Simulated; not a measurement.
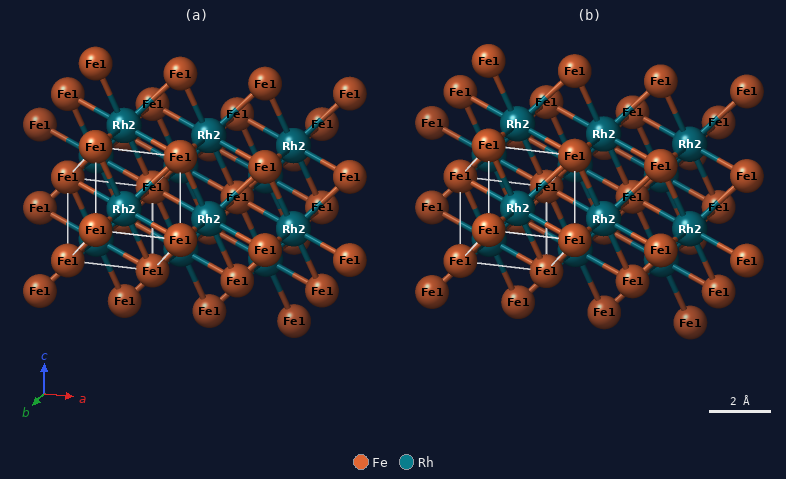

The structure of crystalline FeRh (a generated structure, set up in Pm-3m) (coarse preliminary run) before (left) and after (right) a relaxation, at one scale.

A ball-and-stick model of the cell of the calculation, repeated 3 × 2 × 2 with one cell outlined, seen from a free direction.

Case: Co → Rh on all its sites, cell and atoms relaxed.

The calculation used an electronic-structure code, DFT PBE, scalar-relativistic, plane waves, PAW.

The input:
```yaml
crystal:
  lattice:
    - [2.9625381207, 0.0, 0.0]
    - [0.0, 2.9625381207, 0.0]
    - [0.0, 0.0, 2.9625381207]
  atoms:
    - { symbol: Fe, position: [0.0, 0.0, 0.0], spin: 3.4 }
    - { symbol: Rh, position: [0.5, 0.5, 0.5], spin: 1.09 }
basis:
  ecutwfc: 420
kpoints:
  mp_grid: { grid: [6, 6, 6] }
hamiltonian:
  xc: pbe
scf:
  occupations: { method: gaussian, width: 0.1 }
output:
  forces: true
  stress: true
  eigenvalues: true
  populations: true
magnetization:
  spin_polarized: true
relax:
  adjacent_minimum: "off"
  f_tol: 0.05
  max_steps: 60
  cell: { stress_tol: 0.5 }
```

Run as
```bash
dft run input.yaml --threads 1 --pin off --max-ram 1331MiB --backend cpu --events-out ev --progress --plain --runs-dir out
```

**What changed between the two?**

The atoms keep their places relative to the cell (all moves are under 0.005 Å). The volume changes by +4.9 %, with a = b = c 2.963 → 3.010 Å (+1.6 %). Among the contacts that change: Fe1–Rh2 2.566 → 2.607 Å. The space group stays Pm-3m (No. 221). The energy falls by 17.4 meV per atom in 1 accepted move (2 points after the start). All forces vanish by symmetry, so only the cell relaxes. Pressure: 9.27 GPa at the start and −0.09 GPa at the end. The SCF was repeated once at an unchanged geometry on a basis and grid sized afresh for the cell, which shifted the energy by 0.4 meV per atom at most.

The PBE cell relaxation behind this (2 atoms in its input) needed 12 s (wall time) on one thread (processor not recorded). The program was a development build.
